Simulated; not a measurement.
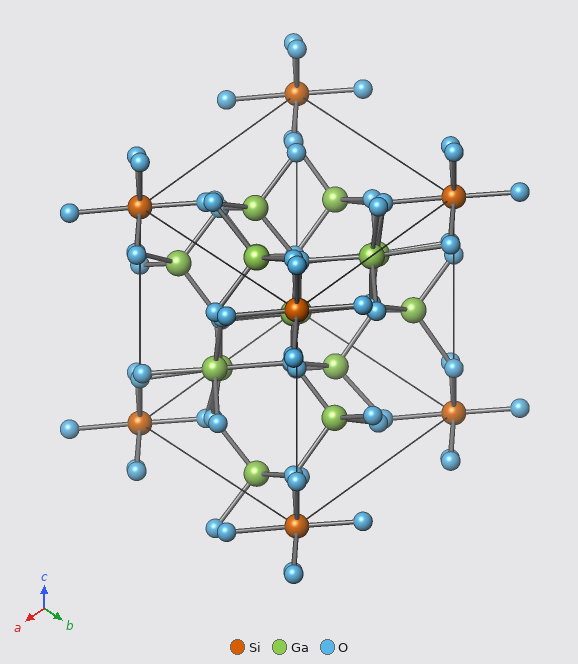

View along [111], drawn as a ball-and-stick model. The frame is the simulation cell; atoms at its boundary are shown with their periodic copies. A few atoms beyond the faces are included.

Lattice: a = 7.64 Å, b = 7.76 Å, c = 8.52 Å, α = 72.52°, β = 75.43°, γ = 67.19°.

A stick is drawn for Ga–O up to 2.36 Å, O–Si up to 2.05 Å (cut-off distances).

The composition is Ga15SiO24.

> Describe the environment of the Si atoms.

Each Si has six O in a distorted octahedral arrangement at about 1.8 to 1.9 Å.

> Does the bonding give isolated units, chains, sheets or a framework?

The bonds build a three-dimensional framework.

Starting structure: a structure listed in the Materials Project, repeated into a supercell with a point defect put in. The atoms were relaxed in a fixed cell with DFT PBE, scalar-relativistic, plane waves, PAW.

Time and hardware: the PBE relaxation behind this (40 atoms in its input) took 96 s of wall time on 8 threads of Intel Xeon Platinum 8259CL (Skylake/Cascade Lake), with a peak memory of 3.6 GiB. The host was shared with other jobs. The program was a development build.
